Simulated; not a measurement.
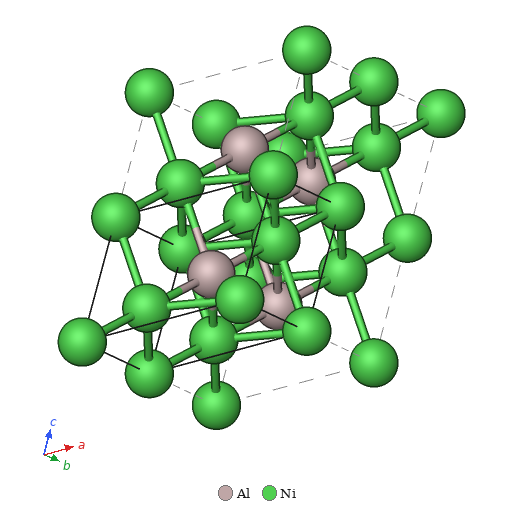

View from a general direction, drawn as a ball-and-stick model. A block of 1×2×2 cells is shown, with one simulation cell in solid outline.

Input file:
```yaml
crystal:
  lattice:
    - [0.0, 2.5777376547, 2.5777376547]
    - [2.5777376547, 0.0, 2.5777376547]
    - [2.5777376547, 2.5777376547, 0.0]
  atoms:
    - { symbol: Al, position: [0.5, 0.5, 0.5] }
    - { symbol: Ni, position: [0.25, 0.25, 0.25] }
    - { symbol: Ni, position: [0.0, 0.0, 0.0] }
    - { symbol: Ni, position: [0.75, 0.75, 0.75] }
basis:
  ecutwfc: 500
kpoints:
  mp_grid: { grid: [14, 14, 14] }
hamiltonian:
  xc: r2scan
scf:
  occupations: { method: gaussian, width: 0.15 }
output:
  forces: true
  stress: true
  eigenvalues: true
```
Run as:
```sh
dft run input.yaml --threads 2 --pin off --max-ram 5120MiB --backend cpu --events-out ev --progress --plain --runs-dir out
```

Run with DFT r2SCAN, scalar-relativistic, plane waves, PAW and these settings: an energy cutoff of 500 eV, k-points on a 14×14×14 grid, Gaussian smearing of 0.15 eV, no spin polarisation (a spin-restricted run, not always the ground state).

Is it conducting or gapped at this level?

No gap: in this calculation bands cross the Fermi level.

Give the pressure and its sign.

The computed pressure is 88.4 GPa (compressed: it would expand).

The cell started as a structure listed in the Materials Project. The cell was then strained or its atoms displaced on purpose. An electronic-structure calculation with the program was run on it.

At this level of theory the run's own cell isn't at rest (compressed, at 88 GPa), so its distances can differ from those at equilibrium, the more so the softer the solid.

Run time: the r2SCAN single point behind this (4 atoms in its input) took 12 s of wall time on 2 threads of Arm Neoverse V1, with a peak memory of 0.48 GiB. The host was shared with other jobs. The program was a development build.
